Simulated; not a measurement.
Input of the run:

```yaml
crystal:
  lattice:
    - [1.7487, 1.0096124157, 6.827]
    - [-1.7487, 1.0096124157, 6.827]
    - [0.0, -2.0192248315, 6.827]
  atoms:
    - { symbol: Ag, position: [0.844, 0.844, 0.844] }
    - { symbol: Cr, position: [0.0, 0.0, 0.0], spin: 3.0 }
    - { symbol: S, position: [0.2659, 0.2659, 0.2659] }
    - { symbol: S, position: [0.7287, 0.7287, 0.7287] }
kpoints:
  mp_grid: { grid: [9, 9, 9] }
  band_path:
    path:
      - [0.0, 0.0, 0.0]
      - [0.5, 0.0, 0.0]
      - [0.5, 0.1812466927, -0.1812466927]
    npoints: 8
scf:
  occupations: { method: fermi_dirac, width: 0.05 }
hamiltonian:
  xc: pbesol
  pseudopotentials:
    kind: all_electron
    lapw: { basis_error: 0.002 }
    dirac_shells: { Ag: ["3p", "3d"], Cr: ["2p"], S: ["2p"] }
magnetization:
  spin_polarized: true
output:
  forces: true
  stress: true
  eigenvalues: true
```

System: CrAgS₂, space group R3m (No. 160), 4 atoms in the primitive cell.

PBEsol, all-electron LAPW, inner shells corrected to Dirac's equation, collinear spin, ferromagnetic start, no spin-orbit coupling, 9×9×9 k mesh, Fermi-Dirac smearing of 0.05 eV.

What does the calculation give for the electronic structure? The path is Γ–L–B1.

The material is gapped. The gap along this path is 0.90 eV and indirect, from the valence-band top between Γ and L to the conduction-band bottom at L; the smallest direct gap within one spin is 1.07 eV, between Γ and L. The top filled level has spin up and the bottom empty one spin down. Points of the k mesh that the path doesn't sample narrow it to 0.63 eV. The two spin channels differ: the cell has a net moment of 3.0 μB, with spin up in the majority.

The run ends ferromagnetic, with 3.00 μB a cell. A cell with one magnetic atom can't hold antiferromagnetic order, which such compounds often take. LDA, GGA and most meta-GGA functionals understate gaps. The cell is at −4 GPa in this functional. In reduced coordinates of the cell that was run, L is (0.5, 0, 0) and B1 is (0.5, 0.181, −0.181).

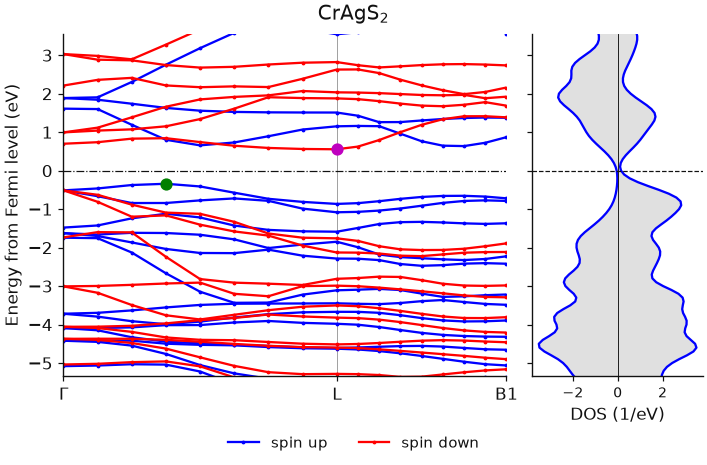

Band structure and density of states. Energies are counted from the Fermi level. Spin-down states are drawn negative. The DOS curve is built from the levels of the k mesh with Gaussians 0.55 eV wide, which also blur the band edges; ripples of that width can come from the mesh.

Timing: the PBEsol band structure behind this (4 atoms in its input) needed 1.8 min of wall time on 4 threads of Intel Xeon at 2.5 GHz (Skylake/Cascade Lake), with a peak memory of 1 GiB. Launch command: `dft run input.yaml --threads 4 --pin off --max-ram 12288MiB --backend cpu --events-out ev --progress --plain --runs-dir out`. The host was shared with other jobs. The program was a development build.
